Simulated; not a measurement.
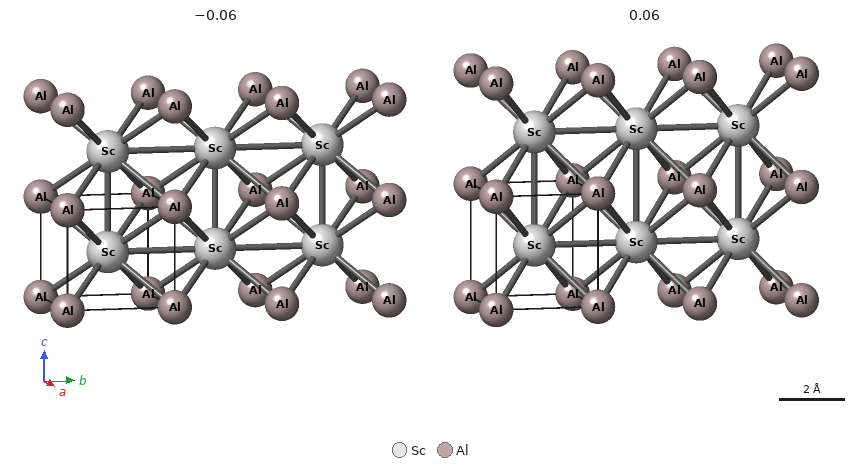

A crystal of ScAl (set up in Pm-3m), under uniaxial strain along c (a, b relaxed, atoms fixed by symmetry), with energies (extrapolated to zero smearing) counted from the relaxed crystal, which is the row at zero. The picture shows the first and the last member. Style: ball-and-stick. Shown: the cell of the calculation, repeated 1 × 3 × 2 with one cell outlined, slightly off an axis.

Computed with an electronic-structure code: DFT PBEsol, scalar-relativistic, plane waves, PAW. (plane-wave cutoff 420 eV; k-point mesh 16 × 16 × 16; occupations gaussian; smearing width 0.1 eV; no spin polarisation; force threshold 0.008 eV/Å)

| strain | energy (meV/atom) | a (Å) | c (Å) |
| --- | --- | --- | --- |
| −0.06 | 10.56 | 3.432 | 3.144 |
| −0.04 | 4.38 | 3.402 | 3.211 |
| −0.02 | 1.03 | 3.373 | 3.278 |
| 0.0 | 0.00 | 3.344 | 3.344 |
| 0.02 | ? | ? | ? |
| 0.04 | 2.58 | 3.288 | 3.478 |
| 0.06 | 4.90 | 3.259 | 3.545 |

Q: Fill in the missing row.

A: A parabola through three neighbouring rows (0.0, 0.04, 0.06) gives, with Lagrange weights, (0.3333)(0.00) + (1.0000)(2.58) + (−0.3333)(4.90) = 0.95 meV/atom. The calculation gives 0.81 meV/atom (a = 3.317 Å, c = 3.411 Å). The estimate is 0.14 meV/atom too high. From the first member to the last: Sc–Sc 3.144 → 3.545 Å, Sc–Sc 3.432 → 3.259 Å, Al–Sc 2.891 → 2.908 Å.

The whole series:

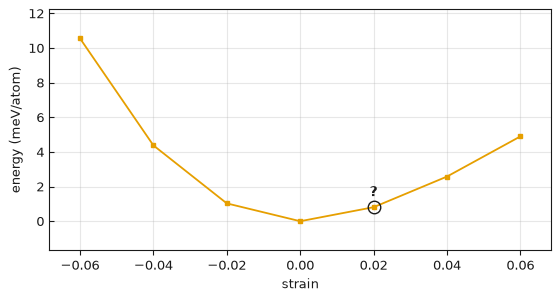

Whether another phase lies lower wasn't checked.

Wall time of the runs with 2 atoms in the input, where recorded: PBEsol single point, 3 s on one thread of Intel Xeon Platinum 8375C (Ice Lake); PBEsol cell relaxation (6 runs), 32 to 55 s each on one thread of Arm Neoverse V2. Launch command: `dft run input.yaml --threads 1 --pin off --max-ram 2560MiB --backend cpu --events-out ev --progress --plain --runs-dir out`. The times give a sense of scale, and aren't a controlled comparison. The hosts were shared, and the program was a development build.
